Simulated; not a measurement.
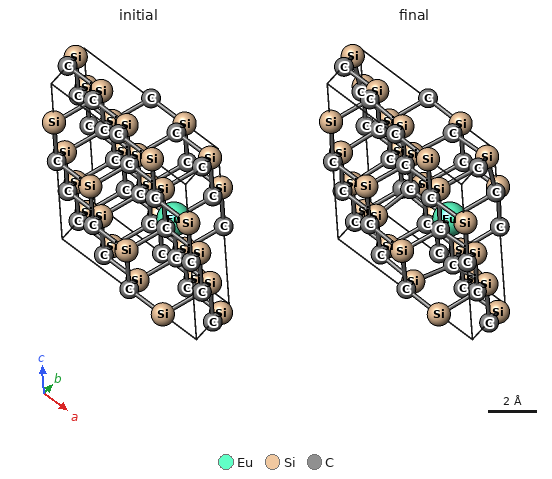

The structure of a defect cell of composition EuSi15C16 before (left) and after (right) a relaxation, at one scale.

Style: ball-and-stick. Shown: the cell of the calculation (origin shifted), from a free direction.

Level of theory: DFT PBE+U, scalar-relativistic, plane waves, PAW. Set-up: plane-wave cutoff 420 eV; k-point mesh 2 × 2 × 2; occupations gaussian; smearing width 0.02 eV; mesh shifted by (0.5, 0.5, 0.5); U Eu 6.0 eV; collinear spin; atoms relaxed in a fixed cell; force threshold 0.03 eV/Å; at most 40 steps.

Describe what moved and what it gained.

The largest moves, 0.34 Å, are those of C atoms. By element the largest moves are C 0.34 Å, Si 0.06 Å. Eu stays in place. The cell stays as it was. Among the contacts that change: C–Eu 1.896 → 2.238 Å, C–Si 1.896 → 1.835 Å, C–Si 1.896 → 1.867 Å, C–Si 1.896 → 1.905 Å. Bond angles that change, for instance: Eu–C–Si 109.5° → 100.9°, C–Si–C 109.5° → 101.0°, Si–C–Si 109.5° → 116.5°. Over 3 accepted moves (4 points after the start) the energy falls by 5.883 eV per cell of the calculation. The largest force component goes from 5.5 to 0.016 eV/Å. 1 step only repeated the SCF at the same geometry.

Limits of the set-up: the k-point mesh is coarse for a cell with partly filled bands; the periodic images lie only 7.6 Å apart, so the values are limited by the cell's size.

Cost: the PBE+U relaxation behind this (32 atoms in its input) took 22 s of wall time on 8 threads of Arm Neoverse V1, with a peak memory of 1.1 GiB. Command: `dft run input.yaml --threads 8 --pin off --max-ram 16384MiB --backend cpu --events-out ev --progress --plain --runs-dir out`. The host was shared with other jobs. The program was a development build.
